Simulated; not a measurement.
**Geometry relaxation, with input and output: PtSe2 (part 1 of 2)**

System: PtSe2 (P-3m1, 3 atoms in the cell).
Method: DFT LDA, scalar-relativistic, plane waves, PAW, no spin polarisation.

The structure derives from an entry of the Crystallography Open Database. Figures and captions count atoms from 1; the log counts them from 0 in places.

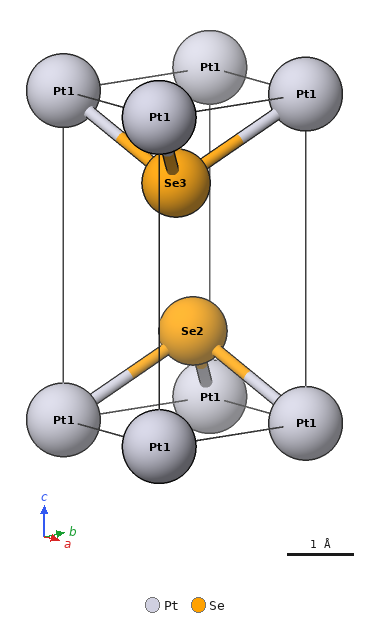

*The starting structure (ball-and-stick view of the cell of the calculation, seen slightly off an axis; atoms are numbered from 1 in the order of the input).*

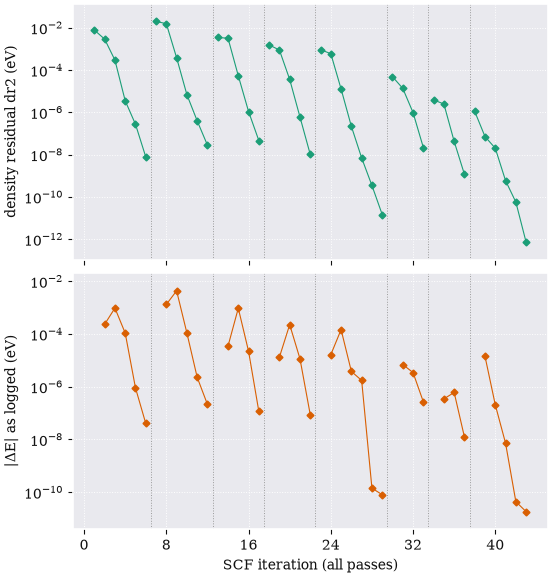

*Convergence of the self-consistent field: density residual dr2 and size of the energy change against the SCF iteration. The dotted lines part the SCF passes of the relaxation: geometry steps, rejected trials and re-solves on a re-selected basis.*

The 8 passes take 4 to 7 iterations each, 43 in all.

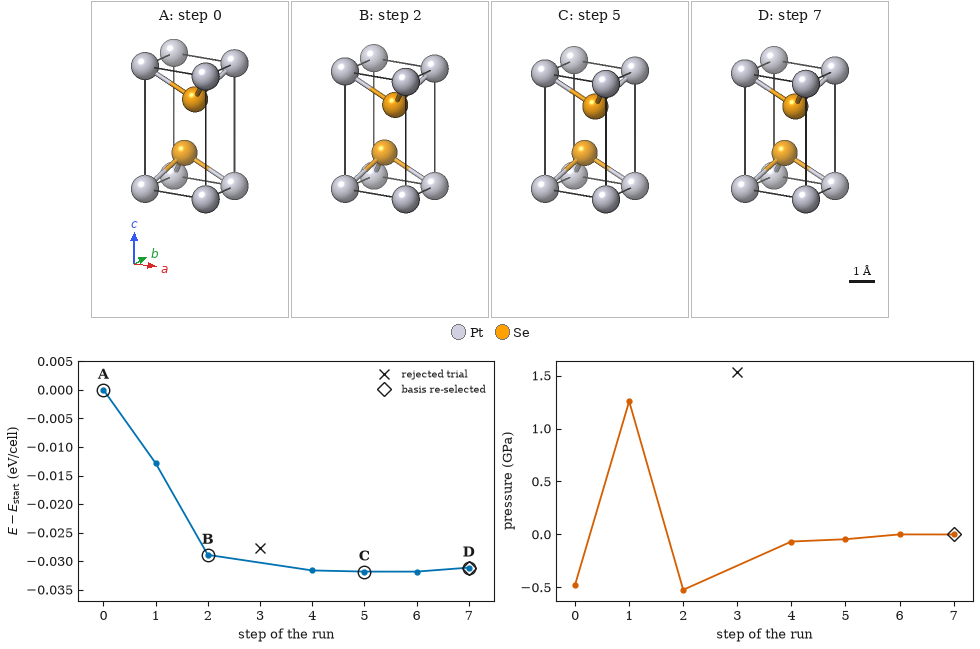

*Frames of the relaxation (ball-and-stick view of the cell of the calculation, seen slightly off an axis) above the curves, on which the letters mark them (the first geometry is step 0 here and step 1 in the log).*

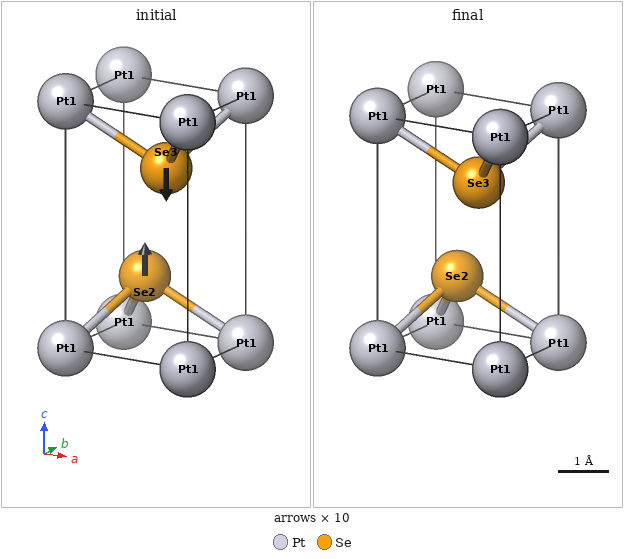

*Before (left) and after (right) the relaxation, at one scale (ball-and-stick view of the cell of the calculation, seen slightly off an axis). The black arrows give the displacements (without the part carried along by the change of the cell), magnified 10 times.*

The largest moves relative to the cell, 0.069 Å, are those of Se2 and Se3. Pt stays in place. The drawn cell changes as follows: a = b 3.724 → 3.741 Å (+0.5 %), c 5.062 → 4.764 Å (−5.9 %); the volume changes by −5.0 %. Distances before and after: Pt1–Se2 2.495 → 2.501 Å. The space group stays P-3m1 (No. 164). The energy falls by 31.8 meV per cell of the calculation in 6 geometry steps. Largest force component: 0.16 eV/Å at the start, 0.00017 eV/Å at the end. The pressure goes from −0.47 to 0.00 GPa. The line search rejected the trial step at point 3 (counted from 0) and went back. A last SCF at the same geometry on a re-selected plane-wave basis shifts the energy by +0.7 meV per cell of the calculation. (Atoms are counted from 1 in the order of the input.)

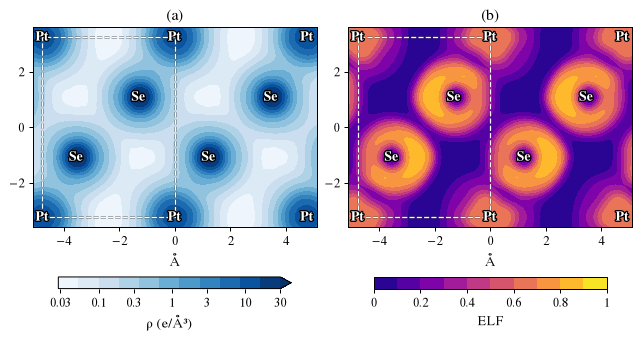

*(a) valence charge density (pseudo); (b) ELF on the (110) plane of the conventional cell.*

Pt–Se (2.50 Å): the density is about 0.59 e/Å³ at the midpoint; the ELF is about 0.50 at the midpoint. Away from the nuclei the density in this plane falls to 0.03 e/Å³ at its lowest. The strong features right at Pt lie inside the PAW spheres (semicore, d or f shells) and say nothing about bonding. In a PAW calculation such maps are meaningful between the atoms, not at the nuclei.

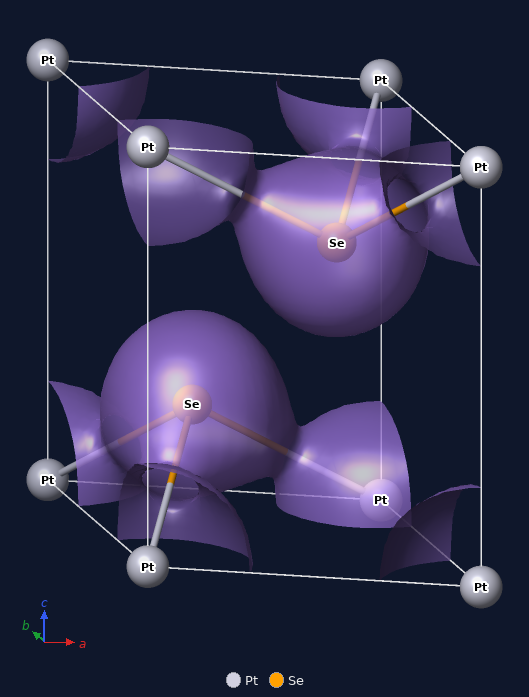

*Isosurface of the valence pseudo-density at 0.5 e/Å³ (purple), seen slightly off an axis. Sticks mark near contacts. The outline is the cell set on symmetry axes.*

At this value the density is joined into sheets; it holds about 85 % of the electrons treated as valence (semicore included). On the grid the lowest density along these lines, outside the cores, is 0.59 e/Å³ (Pt–Se, 2.50 Å).

These pictures come from the run below.

The input:
```yaml
crystal:
  lattice:
    - [3.7240006046, 0.0, 0.0]
    - [-1.8620003023, 3.2250791273, 0.0]
    - [0.0, 0.0, 5.062]
  atoms:
    - { symbol: Pt, position: [0.0, 0.0, 0.0] }
    - { symbol: Se, position: [0.3333333333, 0.6666666667, 0.25] }
    - { symbol: Se, position: [0.6666666667, 0.3333333333, 0.75] }
basis:
  ecutwfc: 420
kpoints:
  mp_grid: { grid: [12, 12, 8] }
hamiltonian:
  xc: lda
scf:
  occupations: { method: gaussian, width: 0.1 }
output:
  forces: true
  stress: true
  eigenvalues: true
  write_density: true
  write_potential: true
  elf: true
  volumetric_format: npy
relax:
  adjacent_minimum: "off"
  f_tol: 0.005
  max_steps: 80
  cell: { stress_tol: 0.05 }
```

Run as:
```bash
dft run input.yaml --threads 1 --pin off --max-ram 3072MiB --backend cpu --events-out ev --progress --plain --runs-dir out
```

Log:
```
Engine: dft, x86_64-unknown-linux-gnu
Pseudopotentials: kind: paw
Pseudopotential: Pt, paw, valence charge 18, recommended cutoff 420 eV (normal), Pt.paw
Pseudopotential: Se, paw, valence charge 16, recommended cutoff 420 eV (normal), Se.paw
Functional definition: SPW92
  exchange = slater_x
  correlation = pw_c
Crystal: 3 atoms, lattice volume = 60.796 Å³
Basis set: ecut = 420 eV, 1205 PW (Γ)
Bands: 30, of which v1, the nominal top of the filled ones, is band 25 counted from 1 (24 counted from 0)
Symmetry: 12 space group operations
Space group: P-3m1 (ITA 164), of the structure as read, at distance tolerance 3.9e-5 Å
k-points: 131 of 1152
Non-local potential: Pt, projectors of the file, l = 0: 3, l = 1: 2, l = 2: 2, l = 3: 1
Non-local potential: Se, projectors of the file, l = 0: 2, l = 1: 2, l = 2: 3, l = 3: 1
PAW form: soft (Blöchl's): semilocal exchange-correlation on the pseudo side does not see the compensation charge
PAW frozen core: Pt, regenerated for the run's functional, and the local potential with it (the file was generated under x = pbe(κ = 0.804, μ = 0.2195149727645171), c = pbe(β = 0.06672455060314922))
PAW frozen core: Se, regenerated for the run's functional, and the local potential with it (the file was generated under x = pbe(κ = 0.804, μ = 0.2195149727645171), c = pbe(β = 0.06672455060314922))
PAW one-centre angular grid: Pt, 590 points (default); XC on 64 Gauss nodes
PAW one-centre angular grid: Se, 590 points (default); XC on 64 Gauss nodes
Initial density: superposition of atomic densities (neutral atoms: chi_scale 0, normalization atom), corrected by the library's trained network
Initial wavefunctions: pseudopotential atomic-orbital guess
Functional: x = slater, c = lda
SCF iter   1: F=—  HF=-23012.748850 eV  |F-HF|=—  |Δ(HF+E_count)|=         —  Δρ=5.16e-3  dr2=7.76e-3  ethr=1.77e-3  ⟨swp⟩=5.4  Hψ=15076  notcnv=0
preconditioner: auto → LDOS  [metal: Δε(μ)=0.027 eV  Ē_g=10.131 eV  σ=0.100 eV  W_gap=0.15  n_scr=22 (ndim 8)  ℏωp=22.3 eV  f_vac=0.035  D(μ)=0.73/eV (n_scr^D=2)  β→1.0]
SCF iter   2: F=—  HF=-23012.749082 eV  |F-HF|=—  |Δ(HF+E_count)|=   2.33e-4  Δρ=1.77e-3  dr2=2.89e-3  ethr=1.55e-5  ⟨swp⟩=2.0  Hψ=7922  notcnv=0
SCF iter   3: F=—  HF=-23012.748120 eV  |F-HF|=—  |Δ(HF+E_count)|=   9.62e-4  Δρ=5.21e-4  dr2=2.95e-4  ethr=5.78e-6  ⟨swp⟩=2.0  Hψ=6285  notcnv=0
SCF iter   4: F=—  HF=-23012.748013 eV  |F-HF|=—  |Δ(HF+E_count)|=   1.08e-4  Δρ=8.98e-5  dr2=3.51e-6  ethr=5.91e-7  ⟨swp⟩=2.4  Hψ=5911  notcnv=0
SCF iter   5: F=—  HF=-23012.748013 eV  |F-HF|=—  |Δ(HF+E_count)|=   8.97e-7  Δρ=2.25e-5  dr2=2.72e-7  ethr=7.01e-9  ⟨swp⟩=2.7  Hψ=6786  notcnv=0
SCF iter   6: F=-23012.748013 eV  HF=-23012.748013 eV  |F-HF|=1.94e-9  |Δ(HF+E_count)|=   4.03e-8  Δρ=4.11e-6  dr2=7.77e-9  ethr=2.00e-10  ⟨swp⟩=10.3  Hψ=26052  notcnv=0
SCF 1 converged in 6 iterations: F = -23012.748013 eV  dr2 = 7.77e-9
  greatest PAW one-centre occupation: 1.000 electrons in one spin orbital (limit 2), on the Se atom at site 2 (counted from 0), in its partial waves of l = 2
relax step   1: F+E_penalty+E_count = -23012.74801343 eV  Δ(F+E_penalty+E_count) = +0.000e0 eV  max|allowed force component| = 1.601e-1 eV/Å  Δτ_max = 0.0000 Å  P = -0.474 GPa  Ω = 60.796 Å³  (6 SCF iters, dr2 threshold 1.00e-7 eV, accepted)
Crystal: 3 atoms, lattice volume = 56.826 Å³
Basis set: ecut = 420 eV, 1097 PW (Γ)
Initial density: handed on by an earlier stage of this run
Initial wavefunctions: those handed on with the density
iter 1 solved again at ethr=4.22e-5 eV; its pass at ethr=3.10e-3 eV (dr2=2.11e-2 eV) is discarded
SCF iter   1: F=—  HF=-23012.766627 eV  |F-HF|=—  |Δ(HF+E_count)|=         —  Δρ=7.63e-3  dr2=1.99e-2  ethr=4.22e-5  ⟨swp⟩=2.0  Hψ=23214  notcnv=0
preconditioner: auto → LDOS  [metal: Δε(μ)=0.059 eV  Ē_g=10.273 eV  σ=0.100 eV  W_gap=0.30  n_scr=22 (ndim 8)  ℏωp=23.1 eV  f_vac=0.010  D(μ)=0.84/eV (n_scr^D=2)  β→1.0]
SCF iter   2: F=—  HF=-23012.765306 eV  |F-HF|=—  |Δ(HF+E_count)|=   1.32e-3  Δρ=3.75e-3  dr2=1.56e-2  ethr=3.98e-5  ⟨swp⟩=2.0  Hψ=7340  notcnv=0
SCF iter   3: F=—  HF=-23012.760970 eV  |F-HF|=—  |Δ(HF+E_count)|=   4.34e-3  Δρ=5.95e-4  dr2=3.81e-4  ethr=3.12e-5  ⟨swp⟩=2.0  Hψ=5757  notcnv=0
SCF iter   4: F=—  HF=-23012.760861 eV  |F-HF|=—  |Δ(HF+E_count)|=   1.09e-4  Δρ=1.34e-4  dr2=6.85e-6  ethr=7.61e-7  ⟨swp⟩=2.2  Hψ=5707  notcnv=0
SCF iter   5: F=—  HF=-23012.760864 eV  |F-HF|=—  |Δ(HF+E_count)|=   2.28e-6  Δρ=3.08e-5  dr2=3.97e-7  ethr=1.37e-8  ⟨swp⟩=2.0  Hψ=7184  notcnv=0
SCF iter   6: F=-23012.760863 eV  HF=-23012.760863 eV  |F-HF|=1.74e-8  |Δ(HF+E_count)|=   2.13e-7  Δρ=7.04e-6  dr2=2.80e-8  ethr=6.00e-10  ⟨swp⟩=10.3  Hψ=34983  notcnv=0
SCF 2 converged in 6 iterations: F = -23012.760863 eV  dr2 = 2.80e-8
relax step   2: F+E_penalty+E_count = -23012.76086343 eV  Δ(F+E_penalty+E_count) = -1.285e-2 eV  max|allowed force component| = 2.313e-1 eV/Å  Δτ_max = 0.1057 Å  P = +1.257 GPa  Ω = 56.826 Å³  energy of the carried Pulay correction = +1.001e-3 eV  (6 SCF iters, dr2 threshold 3.00e-7 eV, accepted)
Crystal: 3 atoms, lattice volume = 58.368 Å³
Basis set: ecut = 420 eV, 1169 PW (Γ)
iter 1 solved again at ethr=7.13e-6 eV; its pass at ethr=3.10e-3 eV (dr2=3.56e-3 eV) is discarded
SCF iter   1: F=—  HF=-23012.777909 eV  |F-HF|=—  |Δ(HF+E_count)|=         —  Δρ=2.97e-3  dr2=3.46e-3  ethr=7.13e-6  ⟨swp⟩=1.9  Hψ=21545  notcnv=0
preconditioner: auto → LDOS  [metal: Δε(μ)=0.058 eV  Ē_g=10.179 eV  σ=0.100 eV  W_gap=0.32  n_scr=22 (ndim 8)  ℏωp=22.8 eV  f_vac=0.021  D(μ)=0.80/eV (n_scr^D=2)  β→1.0]
SCF iter   2: F=—  HF=-23012.777874 eV  |F-HF|=—  |Δ(HF+E_count)|=   3.46e-5  Δρ=1.60e-3  dr2=3.20e-3  ethr=6.92e-6  ⟨swp⟩=2.6  Hψ=8119  notcnv=0
SCF iter   3: F=—  HF=-23012.776927 eV  |F-HF|=—  |Δ(HF+E_count)|=   9.47e-4  Δρ=2.39e-4  dr2=5.35e-5  ethr=6.40e-6  ⟨swp⟩=2.0  Hψ=5139  notcnv=0
SCF iter   4: F=—  HF=-23012.776905 eV  |F-HF|=—  |Δ(HF+E_count)|=   2.20e-5  Δρ=5.13e-5  dr2=1.09e-6  ethr=1.07e-7  ⟨swp⟩=2.0  Hψ=5641  notcnv=0
SCF iter   5: F=-23012.776905 eV  HF=-23012.776905 eV  |F-HF|=3.71e-8  |Δ(HF+E_count)|=   1.15e-7  Δρ=1.02e-5  dr2=4.60e-8  ethr=6.00e-10  ⟨swp⟩=11.0  Hψ=37681  notcnv=0
SCF 3 converged in 5 iterations: F = -23012.776905 eV  dr2 = 4.60e-8
relax step   3: F+E_penalty+E_count = -23012.77690510 eV  Δ(F+E_penalty+E_count) = -1.604e-2 eV  max|allowed force component| = 6.387e-2 eV/Å  Δτ_max = 0.0386 Å  P = -0.522 GPa  Ω = 58.368 Å³  energy of the carried Pulay correction = +6.044e-4 eV  (5 SCF iters, dr2 threshold 3.00e-7 eV, accepted)
Crystal: 3 atoms, lattice volume = 57.205 Å³
Basis set: ecut = 420 eV, 1119 PW (Γ)
iter 1 solved again at ethr=2.93e-6 eV; its pass at ethr=3.10e-3 eV (dr2=1.46e-3 eV) is discarded
SCF iter   1: F=—  HF=-23012.776001 eV  |F-HF|=—  |Δ(HF+E_count)|=         —  Δρ=1.99e-3  dr2=1.54e-3  ethr=2.93e-6  ⟨swp⟩=2.8  Hψ=23657  notcnv=0
preconditioner: auto → LDOS  [metal: Δε(μ)=0.054 eV  Ē_g=10.298 eV  σ=0.100 eV  W_gap=0.30  n_scr=22 (ndim 8)  ℏωp=23.0 eV  f_vac=0.014  D(μ)=0.78/eV (n_scr^D=2)  β→1.0]
SCF iter   2: F=—  HF=-23012.775988 eV  |F-HF|=—  |Δ(HF+E_count)|=   1.32e-5  Δρ=7.44e-4  dr2=8.85e-4  ethr=2.93e-6  ⟨swp⟩=2.0  Hψ=5180  notcnv=0
SCF iter   3: F=—  HF=-23012.775762 eV  |F-HF|=—  |Δ(HF+E_count)|=   2.26e-4  Δρ=1.76e-4  dr2=3.60e-5  ethr=1.77e-6  ⟨swp⟩=2.0  Hψ=5174  notcnv=0
SCF iter   4: F=—  HF=-23012.775750 eV  |F-HF|=—  |Δ(HF+E_count)|=   1.15e-5  Δρ=3.68e-5  dr2=6.02e-7  ethr=7.21e-8  ⟨swp⟩=2.0  Hψ=5535  notcnv=0
SCF iter   5: F=-23012.775750 eV  HF=-23012.775750 eV  |F-HF|=1.02e-8  |Δ(HF+E_count)|=   8.70e-8  Δρ=7.02e-6  dr2=1.02e-8  ethr=6.00e-10  ⟨swp⟩=11.0  Hψ=34008  notcnv=0
SCF 4 converged in 5 iterations: F = -23012.775750 eV  dr2 = 1.02e-8
  Residual-converged pass: ⟨swp⟩=1.0  Hψ=4455  notcnv=0  max |occ|·‖R‖ = 7.1e-9 eV (tolerance 1.0e-8 eV)  dr2=1.02e-8  dr2_onsite=1.04e-8  max |Δocc| = 6.7e-11
relax step   4: F+E_penalty+E_count = -23012.77575017 eV  Δ(F+E_penalty+E_count) = +1.155e-3 eV  max|allowed force component| = 2.008e-1 eV/Å  Δτ_max = 0.0012 Å  P = +1.537 GPa  Ω = 57.205 Å³  energy of the carried Pulay correction = +9.028e-4 eV  (5 SCF iters, dr2 threshold 3.00e-7 eV, rejected (line search))
Crystal: 3 atoms, lattice volume = 57.916 Å³
iter 1 solved again at ethr=1.44e-6 eV; its pass at ethr=3.10e-3 eV (dr2=7.18e-4 eV) is discarded
```

Cost: a run of the LDA cell relaxation behind this (3 atoms in its input) took 1.8 min on one thread of Intel Xeon Platinum 8259CL (Skylake/Cascade Lake), with a peak memory of 0.53 GiB. The host was shared with other jobs. The program was a development build.
